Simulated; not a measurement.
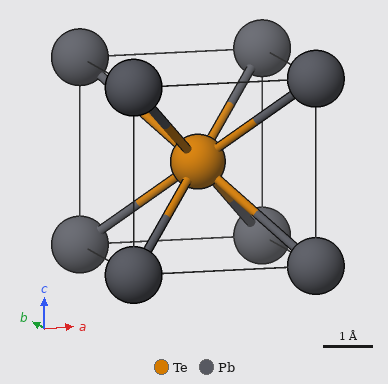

Ball-and-stick representation of a periodic structure, projected slightly off an axis. The parallelepiped is the conventional unit cell.

TePb, space group Pm-3m (No. 221), a = 3.92 Å, b = 3.92 Å, c = 3.92 Å, α = 90.00°, β = 90.00°, γ = 90.00°.

The calculation used DFT PBEsol, scalar-relativistic, plane waves, PAW, with a cutoff energy of 420 eV, k-points on a 10×10×10 grid, Gaussian smearing of 0.1 eV, no spin polarisation.

Does it come out as a metal, or with a gap?

Answer. No gap: in this calculation bands cross the Fermi level.

State the hydrostatic pressure.

Answer. The computed pressure is -0.5 GPa (stretched: it would shrink).

Starting structure: a structure listed in the Materials Project. The cell was then strained or its atoms displaced on purpose. The program was used for an electronic-structure calculation on it.

Cost: the PBEsol single point behind this (2 atoms in its input) took 9.8 s of wall time on one thread (processor not recorded). Launch command: `dft run input.yaml --threads 1 --pin off --max-ram 1331MiB --backend cpu --events-out ev --progress --plain --runs-dir out`. The program was a development build.
